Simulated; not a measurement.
**SnO₂: density, localisation and related maps**

Input

```
crystal:
  lattice:
    - [4.6982198952, -0.0031744577, -0.0362646965]
    - [-0.0031754094, 4.8250761399, -0.012300577]
    - [-0.0244257564, -0.0082824588, 3.2018903899]
  atoms:
    - { symbol: Sn, position: [0.4978476797, 0.5005940806, 0.5022696845] }
    - { symbol: Sn, position: [-0.004500322, 0.0056124126, -0.004038206] }
    - { symbol: O, position: [0.3100880414, 0.3142363252, 0.0031678074] }
    - { symbol: O, position: [0.7987987122, 0.1928204667, 0.5097189762] }
    - { symbol: O, position: [0.1917625844, 0.8085345742, 0.5104806331] }
    - { symbol: O, position: [0.6804450835, 0.6975407965, 0.0142896217] }
kpoints:
  mp_grid: { grid: [4, 4, 6] }
hamiltonian:
  xc: pbesol
scf:
  occupations: { method: fermi_dirac, width: 0.05 }
relax:
  f_tol: 0.01
  cell: {}
  max_steps: 120
output:
  write_density: true
  write_potential: true
  elf: true
  volumetric_format: npy
```

Launched as:

```sh
dft run input.yaml --threads 2 --pin off --max-ram 2211MiB --backend cpu --events-out ev --progress --plain --runs-dir out
```

Below, planes, directions and counts refer to the conventional cell (a = 4.77 Å, b = 4.77 Å, c = 3.21 Å, α = 90.00°, β = 90.00°, γ = 90.00°).

The fields are those of the relaxed geometry.

Space group P4₂/mnm; a structure from a database of computed crystals, not necessarily the ambient phase; started from the database structure prototype, which need not be the ambient phase; changed on purpose from its base cell (shaken).

Level of theory: DFT, PBEsol, plane waves, PAW.

The density is the valence pseudo-density of a PAW calculation; it isn't the true density close to the nuclei.

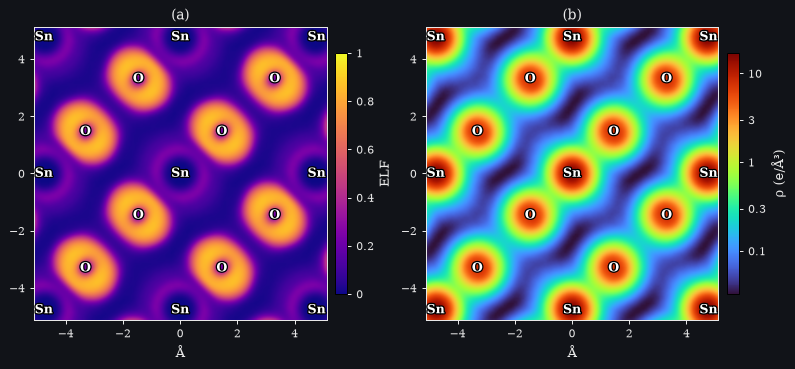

Figure 1. (a) electron localisation function; (b) valence pseudo-density on the (001) plane of the conventional cell.

Interpret the plot.

Answer. Atoms in the plane: Sn and O. Sn–O (2.07 Å): the density is about 0.66 e/Å³ at the midpoint; the ELF peaks at about 0.80 in the valence shell of O, 0.6 Å from its nucleus, and is about 0.25 at the midpoint; no shared electron pair shows on this line. Between the atoms the lowest density in this plane is 0.03 e/Å³. The ELF also peaks beside O, away from the bonds: lone-pair regions.

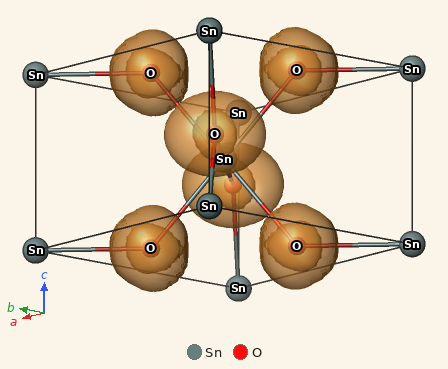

Figure 2. Isosurface of the ELF at 0.75 (orange), seen at an oblique angle. Core shells and regions of very low density are left out. Sticks mark near contacts.

Where are the electrons localised?

Answer. The ELF exceeds this value in four regions wrapped around O (the valence shell of each), counted in one cell of 6 atoms. Any copies at cell faces, edges or corners count once.

Does the calculation make it a metal, or give it a gap?

Answer. It is gapped, with a Kohn–Sham gap of 0.92 eV on the k-point mesh (the band edges may lie off the mesh, which would make the gap smaller).

The PBEsol relaxation behind this (6 atoms in its input) needed 93 s on 2 threads of Intel Xeon at 2.5 GHz (Skylake/Cascade Lake), with a peak memory of 0.42 GiB. The host was shared, and the program was a development build.
